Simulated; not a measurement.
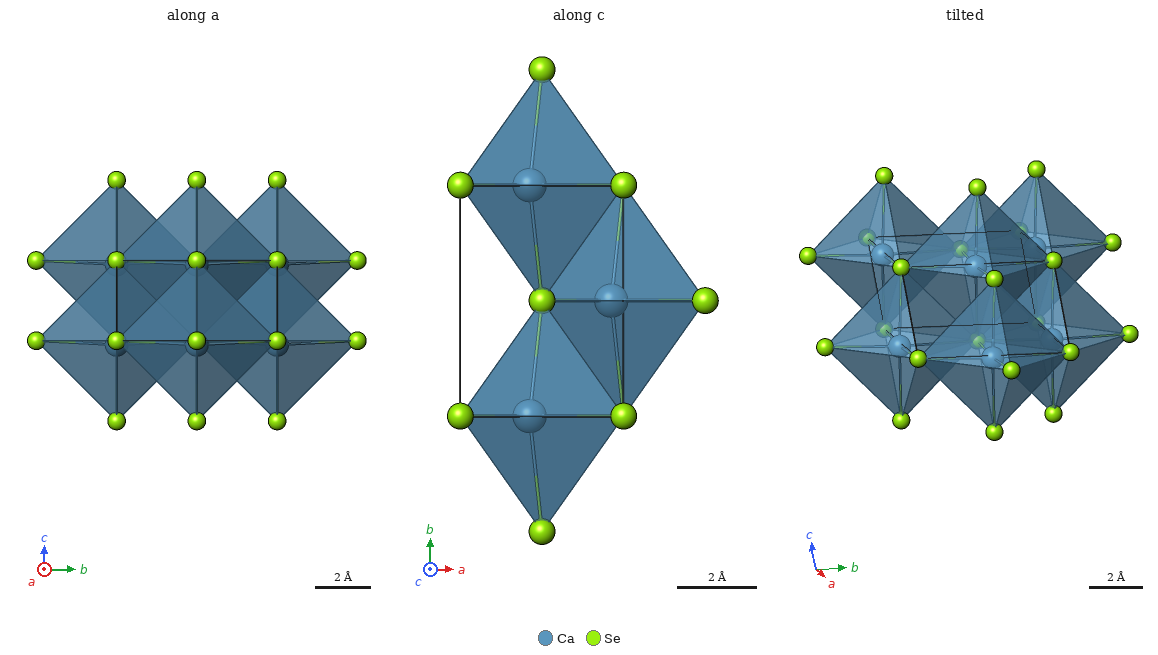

A polyhedral rendering, viewed along the a axis, along the c axis and slightly off an axis. The wireframe shows the conventional unit cell. A few atoms beyond the faces are included.

Give a description of the structure.

- The stoichiometry is CaSe.
- It is base-centred monoclinic, space group Cm (No. 8).
- One cell contains 2 Ca, 2 Se, 4 atoms in all.
- The polyhedra are CaSe6 octahedra; they share corners and edges.
- The Ca atoms are each bonded to six Se in a distorted octahedral arrangement at about 2.7 to 3.3 Å. Each Se atom is coordinated by six Ca in a distorted octahedral arrangement at about 2.7 to 3.3 Å.
- The bonds build a three-dimensional framework.

The model was built from a structure as deposited in the Crystallography Open Database. The cell was then strained or its atoms displaced on purpose. It went into a calculation with the program.

At this level of theory the cell isn't at rest (force components up to 1.1 eV/Å), so its distances can differ from those at equilibrium, the more so the softer the solid.

The LDA single point behind this (2 atoms in its input) needed 5.8 s on one thread (processor not recorded). Launch command: `dft run input.yaml --threads 1 --pin off --max-ram 1228MiB --backend cpu --events-out ev --progress --plain --runs-dir out`. The program was a development build.
